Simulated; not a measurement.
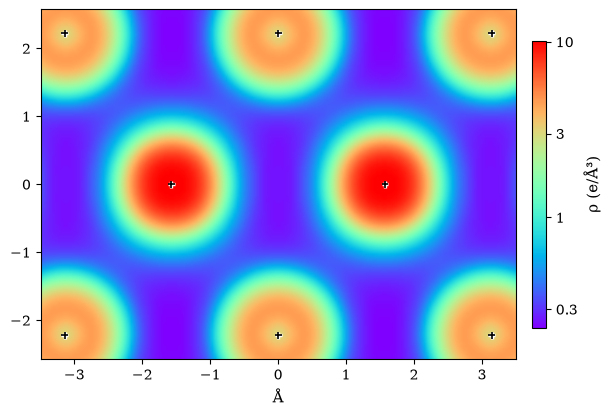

The valence charge density (pseudo) on a plane through atoms (crosses mark nuclei in the plane).

Theory: Kohn-Sham DFT of a periodic cell, LDA, built-in PAW.

Candidates:
A. MgO$_{2}$, a = 3.17 Å, b = 3.17 Å, c = 10.34 Å, α = 90.00°, β = 90.00°, γ = 120.00°. Space group R-3m; a cell that goes back to a database of computed crystals (as listed there, or changed since), not necessarily the ambient phase; computed pressure about −5 GPa in this cell.
B. TaRu, a = 3.14 Å, b = 3.14 Å, c = 3.14 Å, α = 90.00°, β = 90.00°, γ = 90.00°. Space group Pm-3m; computed pressure about −6 GPa in this cell.

Question: Which candidate gave the map?

Answer: Candidate B: TaRu on the (101̄) plane of the conventional cell, which holds Ta and Ru. Ta–Ru (2.72 Å): the density is about 0.37 e/Å³ at the midpoint.

Timing: of two timed runs behind this (LDA single point; inputs of 2 to 3 atoms), the shorter took 2.5 s of wall time and the longer 5.8 s, on 1 to 2 threads of Intel Xeon at 2.3 GHz or Intel Xeon at 2.5 GHz (Skylake/Cascade Lake). The hosts were shared, and the program was a development build.
